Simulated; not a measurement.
**ZnO: density, localisation and related maps**

```xyz
4
Lattice="-1.6106 2.8059 0.0059 3.2494 0.0162 0.0162 -0.0260 -0.0260 -5.2038" Properties=species:S:1:pos:R:3 pbc="T T T"
Zn    0.0094    1.8761    0.0094
Zn    1.6164    0.9331   -2.5891
O    -0.0067    1.8600   -3.2060
O     1.6263    0.9431   -0.6007
```

Space group P1; changed on purpose from its base cell (equal xy, yz and zx shear strains of +1 %, PAW files); computed pressure about −7 GPa in this cell.

Level of theory: DFT, LDA, PAW with the program's default frozen-core files, scalar-relativistic.

In a PAW calculation such maps are meaningful between the atoms, not at the nuclei.

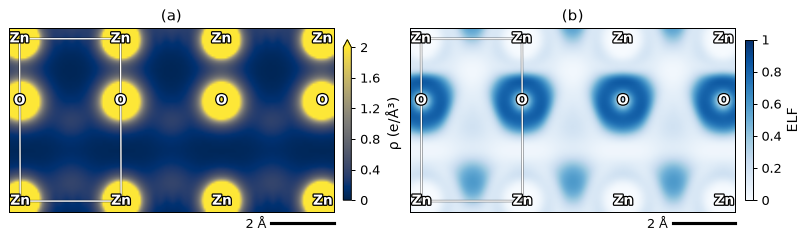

Figure 1. (a) valence pseudo-density; (b) electron localisation function on the (010) plane of the conventional cell.

What does the map show?

The section cuts through Zn and O sites.
Atoms just off the plane (Zn, 0.9 Å away and O, 0.9 Å away) can leave unmarked features too.
Zn–O (1.99 Å): the density is about 0.6 e/Å³ at the midpoint; the ELF peaks at about 0.85 in the valence shell of O, 0.6 Å from its nucleus, and is about 0.25 at the midpoint: no shared electron pair shows on this line.
Between the atoms the lowest density in this plane is 0.05 e/Å³.

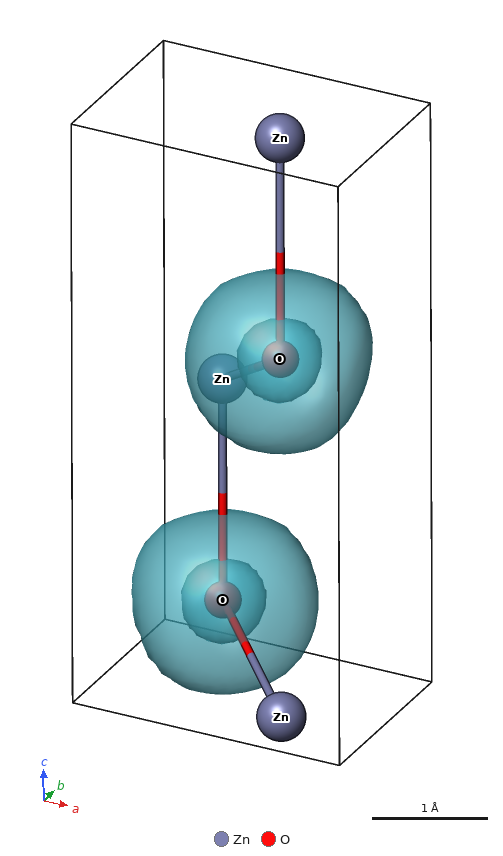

Figure 2. Isosurface of the electron localisation function at 0.7 (cyan), seen slightly off an axis. Core shells and regions of very low density are left out. Sticks mark near contacts.

Identify the bonds, lone pairs and shells in this picture.

At this value the surface marks out two regions wrapped around O (the valence shell of each), counted in one cell of 4 atoms. Regions shared between cells count once. Profiles from the grid: Zn–O (1.96 Å): the ELF peaks at about 0.85 in the valence shell of O, 0.6 Å from its nucleus, and is about 0.25 at the midpoint (no localised pair shows between them).

The run behind this (4 atoms in its input) took 45 s of wall time on one thread of Arm Neoverse V1, with a peak memory of 0.63 GiB. The command was `dft run input.yaml --threads 1 --pin off --max-ram 6144MiB --backend cpu --events-out ev --progress --plain --runs-dir out`. The host was shared with other jobs. The program was a development build.
